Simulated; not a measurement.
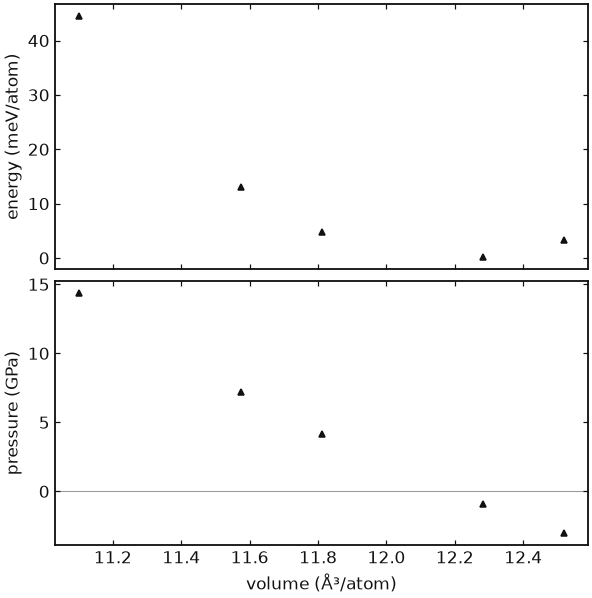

Plotted: energy and pressure against volume for Cu, space group Fm-3m (No. 225).

Structure:
```cif
data_structure
_symmetry_space_group_name_H-M 'P 1'
_symmetry_Int_Tables_number 1
_cell_length_a 2.5562
_cell_length_b 2.5562
_cell_length_c 2.5562
_cell_angle_alpha 60.000
_cell_angle_beta 60.000
_cell_angle_gamma 60.000
_cell_volume 11.81
loop_
_atom_site_label
_atom_site_type_symbol
_atom_site_fract_x
_atom_site_fract_y
_atom_site_fract_z
_atom_site_occupancy
Cu1 Cu 0.00000 0.00000 0.00000 1
```

Method: plane-wave DFT, no spin polarisation; energies at scaled volumes of the given cell, shape and fractions fixed, counted from the fit's minimum, third-order Birch-Murnaghan fit. Level: revPBE0.

k mesh 7×7×7; occupations Fermi–Dirac; smearing width 0.05 eV; potentials built-in PAW; wave cutoff 420 eV; density cutoff 1680 eV.

The points at volume 11.34 Å³/atom and 12.05 Å³/atom are left out of the plot. What values does the calculation give there?

```csv
volume (Å³/atom),energy (meV/atom),pressure (GPa)
11.34,26.01,10.58
12.05,0.63,1.46
```

Note: coarse k mesh; the functional was run on potentials made for another functional.

Timing: the revPBE0 equation of state behind this took 67 s on 2 threads of Arm Neoverse V1. The host was shared, so the time is rough. The program was a development build.
